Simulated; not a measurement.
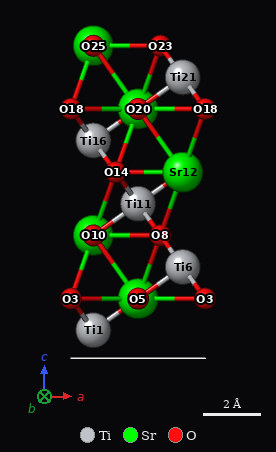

Starting structure of a slab of composition SrTiO₃ (cut from the Pm-3m phase). Style: ball-and-stick. Shown: the cell of the calculation, outlined in the plane, without the vacuum (origin shifted), along the b axis.

Case: (1 1 1) slab, atoms relaxed. The slab is the (1 1 1) face of SrTiO3.

All numbers below come from an electronic-structure code, DFT PBEsol, scalar-relativistic, plane waves, PAW.

The input:
```yaml
crystal:
  lattice:
    - [5.5028748676, 0.0, 0.0]
    - [-2.7514374338, 4.7656294292, 0.0]
    - [0.0, 0.0, 25.109426658]
  atoms:
    - { symbol: Ti, position: [0.3333333333, 0.6666666667, 0.2986926027] }
    - { symbol: Sr, position: [0.6666666667, 0.3333333333, 0.3434275799] }
    - { symbol: O, position: [0.1666666667, 0.8333333333, 0.3434275799] }
    - { symbol: O, position: [0.1666666667, 0.3333333333, 0.3434275799] }
    - { symbol: O, position: [0.6666666667, 0.8333333333, 0.3434275799] }
    - { symbol: Ti, position: [0.0, 0.0, 0.388162557] }
    - { symbol: Sr, position: [0.3333333333, 0.6666666667, 0.4328975342] }
    - { symbol: O, position: [0.8333333333, 0.1666666667, 0.4328975342] }
    - { symbol: O, position: [0.8333333333, 0.6666666667, 0.4328975342] }
    - { symbol: O, position: [0.3333333333, 0.1666666667, 0.4328975342] }
    - { symbol: Ti, position: [0.6666666667, 0.3333333333, 0.4776325114] }
    - { symbol: Sr, position: [0.0, 0.0, 0.5223674886] }
    - { symbol: O, position: [0.5, 0.5, 0.5223674886] }
    - { symbol: O, position: [0.5, 0.0, 0.5223674886] }
    - { symbol: O, position: [0.0, 0.5, 0.5223674886] }
    - { symbol: Ti, position: [0.3333333333, 0.6666666667, 0.5671024658] }
    - { symbol: Sr, position: [0.6666666667, 0.3333333333, 0.611837443] }
    - { symbol: O, position: [0.1666666667, 0.8333333333, 0.611837443] }
    - { symbol: O, position: [0.1666666667, 0.3333333333, 0.611837443] }
    - { symbol: O, position: [0.6666666667, 0.8333333333, 0.611837443] }
    - { symbol: Ti, position: [0.0, 0.0, 0.6565724201] }
    - { symbol: Sr, position: [0.3333333333, 0.6666666667, 0.7013073973] }
    - { symbol: O, position: [0.8333333333, 0.1666666667, 0.7013073973] }
    - { symbol: O, position: [0.8333333333, 0.6666666667, 0.7013073973] }
    - { symbol: O, position: [0.3333333333, 0.1666666667, 0.7013073973] }
basis:
  ecutwfc: 420
kpoints:
  mp_grid: { grid: [6, 6, 1] }
hamiltonian:
  xc: pbesol
scf:
  occupations: { method: gaussian, width: 0.05 }
output:
  forces: true
  eigenvalues: true
  write_density: true
  write_potential: true
  elf: true
  volumetric_format: npy
relax:
  adjacent_minimum: "off"
  f_tol: 0.02
  max_steps: 60
efield:
  axis: 3
  dipole_correction: true
  ramp_width: 0.04
```

Command:
```bash
dft run input.yaml --threads 4 --pin off --max-ram 10240MiB --backend cpu --events-out ev --progress --plain --runs-dir out
```

### Predict the outcome.

Over 9 geometry steps the energy falls by 4.778 eV per cell of the calculation. Largest force component: 5.4 eV/Å at the start, 0.012 eV/Å at the end. Sr17 moves most relative to the structure's centre: 0.51 Å along the normal (+c). By element the largest moves are Sr 0.51 Å, Ti 0.39 Å, O 0.37 Å. The lattice vectors keep their values. Near-neighbour distances that change, for instance: O13–Sr17 2.751 → 3.325 Å, O10–Sr12 2.751 → 3.272 Å, O3–Sr7 2.751 → 3.256 Å, Ti11–Sr17 3.370 → 3.739 Å. Among the angles between lasting bonds that change: Sr17–O19–Sr17 180.0° → 157.9°, Ti1–O4–Ti6 180.0° → 159.1°, Sr2–O4–Sr2 180.0° → 159.3°. The run took 3.6 min on 4 threads of Intel(R) Xeon(R) Platinum 8259CL CPU @ 2.50GHz (Skylake/Cascade Lake) (shared host), peak memory 2.1 GiB.

Step by step:

```csv
step,"E − E(0), meV/atom","largest force component, eV/Å"
0,0.00,5.3788
1,-68.05,3.7075
2,-149.59,2.4006
3,-180.33,0.9354
4,-189.25,0.5390
5,-189.37,0.7604
6,-190.12,0.5793
7,-191.02,0.1710
8,-191.13,0.0416
9,-191.14,0.0119
```

The end point in the same view:

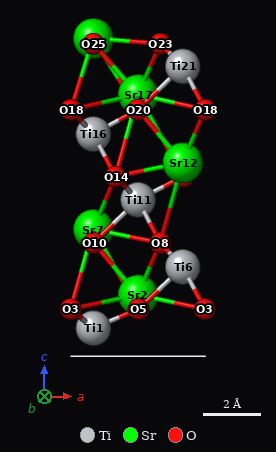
